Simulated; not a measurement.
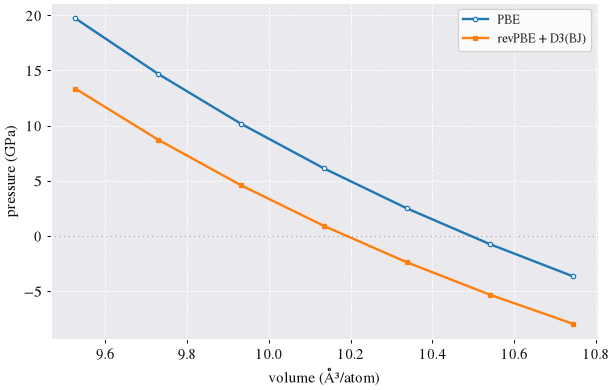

The figure shows the pressure against volume, with one curve for each functional, for CuO (space group C2/c).

How it was computed, with an electronic-structure code: plane-wave DFT, no spin polarisation; energies at scaled volumes of the given cell, shape and fractions fixed, counted from the fit's minimum, third-order Birch-Murnaghan fit. All runs: no spin polarisation.

k mesh 10×10×5; occupations Fermi–Dirac; smearing width 0.05 eV.

Settings that differ: PBE: density cutoff 4140 eV, wave cutoff 1030 eV, potentials SPMS NC; revPBE + D3(BJ): density cutoff 1680 eV, wave cutoff 420 eV, potentials built-in PAW.

> Order the curves by fitted equilibrium volume, smallest first.

revPBE + D3(BJ) 10.188, PBE 10.491 Å³/atom.

> Order the curves by fitted bulk modulus, smallest first.

PBE 163.1, revPBE + D3(BJ) 169.8 GPa.

Keep in mind: the functional was run on potentials made for another functional (revPBE + D3(BJ)); the atomic fractions, and in a volume scan the shape, are frozen while scaling, which makes layered, chain and framework solids too stiff.

The computed values:

PBE:
| volume (Å³/atom) | pressure (GPa) |
| --- | --- |
| 9.53 | 19.71 |
| 9.73 | 14.67 |
| 9.93 | 10.15 |
| 10.13 | 6.11 |
| 10.34 | 2.49 |
| 10.54 | −0.75 |
| 10.74 | −3.66 |

revPBE + D3(BJ):
| volume (Å³/atom) | pressure (GPa) |
| --- | --- |
| 9.53 | 13.34 |
| 9.73 | 8.71 |
| 9.93 | 4.58 |
| 10.13 | 0.90 |
| 10.34 | −2.40 |
| 10.54 | −5.33 |
| 10.74 | −7.96 |

Wall times with 4 atoms in the input: revPBE+D3(BJ) single point (7 runs), 12 to 18 s each; PBE single point (7 runs), 33 to 54 s each; revPBE+D3(BJ) equation of state, 1.7 min; PBE equation of state, 4.6 min. They ran on 2 threads of Intel Xeon at 2.5 GHz (Skylake/Cascade Lake). This isn't a like-for-like benchmark. The hosts were shared, and the program was a development build.
